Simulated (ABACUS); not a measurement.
## Energy of TiClO along an even scaling of the cell

System: TiClO (6 atoms in the cell).
Method: Kohn-Sham DFT of a periodic cell, PBE, PseudoDojo NC SR 0.4.1 PBE standard, no spin polarisation (ABACUS 3.10.1).

The 7 runs differ only in the geometry, by an even scaling of the cell at fixed fractional positions. The structure derives from an entry of the Crystallography Open Database.

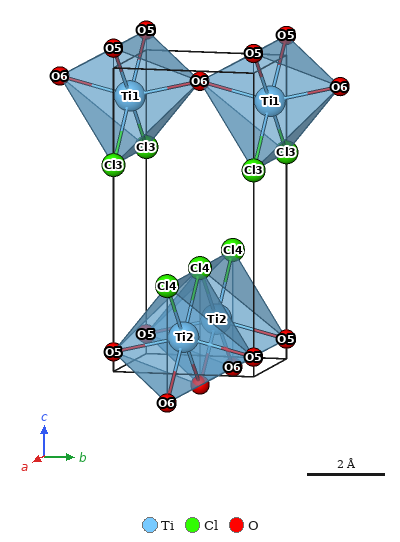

Figure 1. The structure of run 4 (polyhedral view of the cell of the calculation, seen slightly off an axis; polyhedra are completed across the faces of the cell; atoms are numbered from 1 in the order of the input).

### Input file of run 4
```
INPUT_PARAMETERS
suffix              TiClO
calculation         scf
basis_type          pw
pseudo_dir          ./
symmetry            1
dft_functional      pbe
ecutwfc             84
pseudo_rcut         10
nspin               1
nbands              30
ks_solver           dav
smearing_method     fd
smearing_sigma      0.00367493
scf_thr             1e-08
scf_nmax            100
mixing_type         broyden
mixing_beta         0.7
cal_force           1
cal_stress          1
kpar                4
```

### File STRU of run 4
```
ATOMIC_SPECIES
Ti 47.8670 Ti.upf
Cl 35.4500 Cl.upf
O 15.9990 O.upf

LATTICE_CONSTANT
1.8897261246

LATTICE_VECTORS
3.3800000000 0.0000000000 0.0000000000
0.0000000000 3.7900000000 0.0000000000
0.0000000000 0.0000000000 8.0300000000

ATOMIC_POSITIONS
Direct

Ti
0.0
2
0.5000000000 0.0000000000 0.8780000000 1 1 1
0.0000000000 0.5000000000 0.1220000000 1 1 1

Cl
0.0
2
0.0000000000 0.0000000000 0.6800000000 1 1 1
0.5000000000 0.5000000000 0.3200000000 1 1 1

O
0.0
2
0.0000000000 0.0000000000 0.0650000000 1 1 1
0.5000000000 0.5000000000 0.9350000000 1 1 1
```

### File KPT of run 4
```
K_POINTS
0
Gamma
8 7 4 0 0 0
```

Command:
```bash
OMP_NUM_THREADS=1 mpirun -np 4 abacus > log
```

Run 2 differs from it as follows:
```diff
-3.3800000000 0.0000000000 0.0000000000
-0.0000000000 3.7900000000 0.0000000000
-0.0000000000 0.0000000000 8.0300000000
+3.3343187245 0.0000000000 0.0000000000
+0.0000000000 3.7387775047 0.0000000000
+0.0000000000 0.0000000000 7.9214731827
```

### Results, with one run withheld

| run | volume per atom (Å³) | free energy per atom, from the lowest run given (meV) | pressure (GPa) |
| --- | --- | --- | --- |
| 1 | 16.116 | 39.44 | 9.98 |
| 2 | 16.459 | ? | ? |
| 3 | 16.801 | 8.96 | 4.41 |
| 4 | 17.144 | 2.06 | 2.03 |
| 5 | 17.487 | 0.00 | −0.11 |
| 6 | 17.830 | 2.30 | −2.04 |
| 7 | 18.173 | 8.55 | −3.79 |

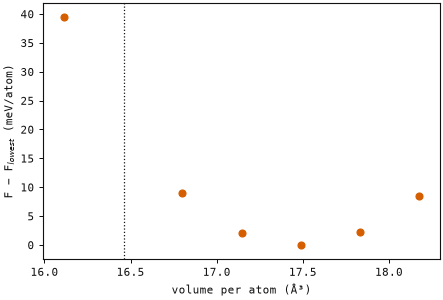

Figure 2. Free energy per atom of the runs given; the dotted line marks run 2.

Fit the runs given and predict run 2.

A cubic polynomial in V^(−2/3) (the Birch–Murnaghan form), fitted to the 6 runs given, misses them by under 0.01 meV per atom. With x = V^(−2/3) − 0.14987 Å⁻², it reads F = 1.0534 + 1570.5 x + 5.8227e+05 x² + 5.4948e+05 x³ (meV per atom). At run 2 it gives 21.20 meV per atom, and the run itself gives 21.22. The slope of the fit gives a pressure −dF/dV of 7.08 GPa there, and the run prints 7.05 GPa. The fit has its minimum at 17.471 Å³ per atom, where V d²F/dV² gives 104 GPa. Cell shape and fractional positions are held, so this is the stiffness under even scaling; the relaxed bulk modulus wasn't computed and can be far lower in a crystal of layers, chains or molecules like this one.

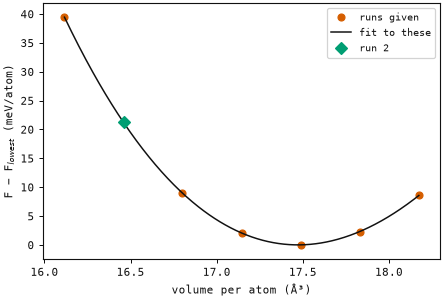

Figure 3. The fit and the withheld run.

### Some lines of the output (run 2)
```
[...]
 E_Fermi        0.6528255021         8.8821466289
 E_Fermi        0.6444071880         8.7676095884
 E_Fermi        0.6493078215         8.8342861279
 E_Fermi        0.6527737339         8.8814422857
 E_Fermi        0.6517651125         8.8677192876
 E_Fermi        0.6520996525         8.8722709381
 E_Fermi        0.6520839997         8.8720579708
 E_Fermi        0.6520496842         8.8715910839
 E_KS(sigma->0) -369.8231343137      -5031.7018788856
 E_Fermi        0.6520695842         8.8718618372
 final etot is -5031.7258618 eV
 EFERMI = 8.8718618372 eV
 TOTAL-PRESSURE: 70.544918 KBAR
 !FINAL_ETOT_IS -5031.7258617820416475 eV
```

Cost: 7 timed runs behind this (PBE equation of state; inputs of 6 atoms) took 42 to 53 s of wall time each (median 50 s), on 4 MPI ranks of AMD EPYC 9R45 (Zen 5). The hosts were shared with other jobs.
